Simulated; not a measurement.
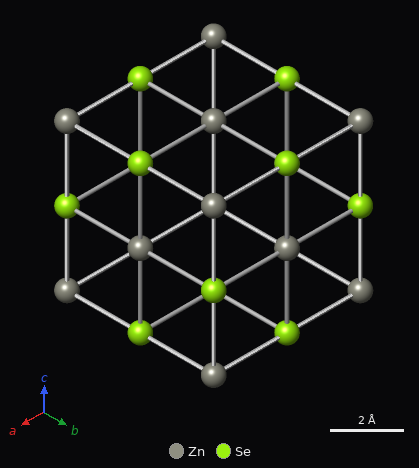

We look at a ball-and-stick model of the crystal along [111]. The parallelepiped is the conventional unit cell.

Cell parameters: a = 5.708 Å, b = 5.708 Å, c = 5.708 Å, α = 90.00°, β = 90.00°, γ = 90.00°.

The composition is ZnSe.

Which Bravais lattice does it have?

Face-centred cubic.

What lies around Se?

Six Zn in an octahedral arrangement at about 2.9 Å.

What kind of network do the bonds form?

The bonds build a three-dimensional framework.

The initial geometry was a structure listed in the Materials Project, with elements exchanged, so it need not be a known form of the compound. The cell was then strained or its atoms displaced on purpose. It was run through an electronic-structure code as a DFT input.

At this level of theory the cell isn't at rest (stretched, at -8 GPa), so its distances can differ from those at equilibrium, the more so the softer the solid.

Cost: the PBE single point behind this (2 atoms in its input) took 6.3 s on one thread (processor not recorded). Command: `dft run input.yaml --threads 1 --pin off --max-ram 1331MiB --backend cpu --events-out ev --progress --plain --runs-dir out`. The program was a development build.
